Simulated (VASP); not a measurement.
# What a change does: single-point calculation on TaN

System: TaN (P6₃mc, 4 atoms in the cell).
Method of run 1: Kohn-Sham DFT of a periodic cell, PBEsol, DFT+U, VASP PAW PBE potentials, recommended, spin-polarised (VASP 6.6.1).

The structure derives from an entry of the Crystallography Open Database. 

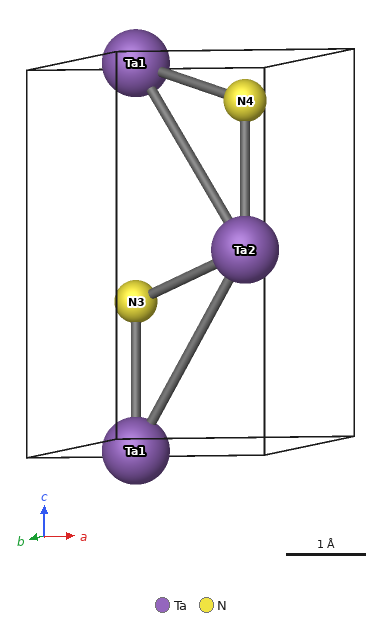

Figure 1. The structure as given in the input (ball-and-stick view of the cell of the calculation, seen at an oblique angle; atoms are numbered from 1 in the order of the input).

INCAR, run 1:
```
SYSTEM = TaN
  PREC = Accurate
  ENCUT = 520
  EDIFF = 1E-6
  ISMEAR = 0
  SIGMA = 0.05
  LREAL = .FALSE.
  LASPH = .TRUE.
  NELM = 60
  ALGO = Normal
  ISIF = 2
  LWAVE = .FALSE.
  LCHARG = .FALSE.
  ISPIN = 2
  MAGMOM = 0.5 0.5 0 0
  LORBIT = 11
  LMAXMIX = 4
  LDAU = .TRUE.
  LDAUTYPE = 2
  LDAUL = 2 -1
  LDAUU = 2 0
  LDAUJ = 0 0
  LDAUPRINT = 1
  GGA = PS
  NBANDS = 28
```

KPOINTS, run 1:
```
Automatic mesh
0
G
  8 8 5
  0 0 0
```

POSCAR, run 1:
```
TaN
1.0
    3.0500020400      0.0000000000      0.0000000000
   -1.5250010200      2.6413792500      0.0000000000
    0.0000000000      0.0000000000      4.9400015300
Ta N
2 2
Direct
    0.3333333333      0.6666666667      0.0000000000
    0.6666666667      0.3333333333      0.5000000000
    0.3333333333      0.6666666667      0.3850000000
    0.6666666667      0.3333333333      0.8850000000
```

Launched with:
```bash
cat potpaw_PBE.64/Ta_pv/POTCAR potpaw_PBE.64/N/POTCAR > POTCAR
mpirun -np 1 vasp_std > vasp.out
```

Hardware: 1 thread of Intel Xeon (Sapphire Rapids), 360 GiB of memory available, shared host.

OSZICAR and lines of OUTCAR (run 1):
```
N       E                     dE             d eps       ncg     rms          rms(c)
DAV:   1     0.299140781008E+03    0.29914E+03   -0.16838E+04  3360   0.121E+03
DAV:   2    -0.279551323765E+02   -0.32710E+03   -0.30942E+03  3888   0.390E+02
DAV:   3    -0.436544324680E+02   -0.15699E+02   -0.15427E+02  3928   0.839E+01
DAV:   4    -0.437795417823E+02   -0.12511E+00   -0.12497E+00  3896   0.789E+00
DAV:   5    -0.437803685898E+02   -0.82681E-03   -0.82674E-03  3932   0.602E-01    0.603E+01
DAV:   6    -0.366612669858E+02    0.71191E+01   -0.15303E+01  3644   0.330E+01    0.248E+01
DAV:   7    -0.366592459976E+02    0.20210E-02   -0.11512E+00  3816   0.773E+00    0.138E+01
DAV:   8    -0.366383087287E+02    0.20937E-01   -0.86712E-02  3808   0.176E+00    0.261E+00
DAV:   9    -0.366282519001E+02    0.10057E-01   -0.70314E-03  3816   0.611E-01    0.671E-01
DAV:  10    -0.366276410440E+02    0.61086E-03   -0.21755E-03  4072   0.284E-01    0.113E-01
DAV:  11    -0.366276720359E+02   -0.30992E-04   -0.13025E-04  3956   0.971E-02    0.681E-02
DAV:  12    -0.366276734005E+02   -0.13646E-05   -0.15582E-05  3888   0.394E-02    0.186E-02
DAV:  13    -0.366276661364E+02    0.72641E-05   -0.15177E-06  2576   0.130E-02    0.683E-03
DAV:  14    -0.366276648095E+02    0.13269E-05   -0.74319E-07  2368   0.747E-03    0.326E-03
DAV:  15    -0.366276645093E+02    0.30021E-06   -0.13609E-07  2336   0.325E-03
   1 F= -.36627665E+02 E0= -.36626093E+02  d E =-.314297E-02  mag=     0.0001
[... from OUTCAR:]
  free energy    TOTEN  =       -36.62766451 eV
  energy without entropy =      -36.62452154  energy(sigma->0) =      -36.62609302
 E-fermi :   9.7637     XC(G=0): -13.7050     alpha+bet :-16.4039
  free  energy   TOTEN  =       -36.6276645093 eV
  energy  without entropy=      -36.6245215384  energy(sigma->0) =      -36.62609302
```

For run 2 the input was changed thus:
```diff
-  MAGMOM = 0.5 0.5 0 0
+  MAGMOM = 0.5 -0.5 0 0
```

How does run 2 compare with run 1?

The energy is the same within 0.01 meV per atom. The number of SCF iterations is the same.

OSZICAR and lines of OUTCAR (run 2):
```
N       E                     dE             d eps       ncg     rms          rms(c)
DAV:   1     0.299135016448E+03    0.29914E+03   -0.17053E+04  3360   0.124E+03
DAV:   2    -0.279703840356E+02   -0.32711E+03   -0.30935E+03  3860   0.390E+02
DAV:   3    -0.436504382233E+02   -0.15680E+02   -0.15429E+02  3920   0.840E+01
DAV:   4    -0.437751731119E+02   -0.12473E+00   -0.12460E+00  3884   0.789E+00
DAV:   5    -0.437760061936E+02   -0.83308E-03   -0.83301E-03  3968   0.604E-01    0.603E+01
DAV:   6    -0.366647897781E+02    0.71112E+01   -0.15208E+01  3648   0.331E+01    0.247E+01
DAV:   7    -0.366600041077E+02    0.47857E-02   -0.11541E+00  3828   0.775E+00    0.138E+01
DAV:   8    -0.366388985957E+02    0.21106E-01   -0.86926E-02  3844   0.181E+00    0.264E+00
DAV:   9    -0.366282819970E+02    0.10617E-01   -0.70242E-03  3828   0.607E-01    0.680E-01
DAV:  10    -0.366276486138E+02    0.63338E-03   -0.23555E-03  4132   0.339E-01    0.114E-01
DAV:  11    -0.366276723745E+02   -0.23761E-04   -0.15959E-04  3872   0.121E-01    0.720E-02
DAV:  12    -0.366276696179E+02    0.27567E-05   -0.16801E-05  3952   0.536E-02    0.207E-02
DAV:  13    -0.366276660333E+02    0.35846E-05   -0.17052E-06  3040   0.156E-02    0.757E-03
DAV:  14    -0.366276648170E+02    0.12163E-05   -0.86063E-07  2368   0.809E-03    0.349E-03
DAV:  15    -0.366276645034E+02    0.31353E-06   -0.14207E-07  2360   0.425E-03
   1 F= -.36627665E+02 E0= -.36626093E+02  d E =-.314289E-02  mag=    -0.0000
[... from OUTCAR:]
  free energy    TOTEN  =       -36.62766450 eV
  energy without entropy =      -36.62452161  energy(sigma->0) =      -36.62609306
 E-fermi :   9.7637     XC(G=0): -13.7050     alpha+bet :-16.4039
  free  energy   TOTEN  =       -36.6276645034 eV
  energy  without entropy=      -36.6245216131  energy(sigma->0) =      -36.62609306
```

The two runs side by side:

| quantity | run 1 | run 2 |
| --- | --- | --- |
| outcome | converged | converged |
| free energy per atom (eV) | −9.1569 | −9.1569 |
| energy per atom, smearing taken to zero (eV) | −9.1565 | −9.1565 |
| gap on the mesh (eV) | 0.00 | 0.00 |
| net moment of the cell (μB) | 0.00 | 0.00 |
| pressure (GPa) | 137.56 | 137.56 |
| largest force (eV/Å) | 2.473 | 2.473 |
| SCF iterations | 15 | 15 |
| irreducible k-points | 30 | 30 |
| plane waves at Γ | 1092 | 1092 |

For both runs: Spin–orbit coupling is left out, which matters for Ta. The cell is under a pressure of 138 GPa at this level, so it is not at its volume of zero pressure.

Run times: of two timed runs behind this (PBEsol+U single point; inputs of 4 atoms), the shorter took 47 s of wall time and the longer 56 s, on one MPI rank of Intel Xeon Platinum 8488C (Sapphire Rapids). The machines were shared with other jobs, which can slow a run.
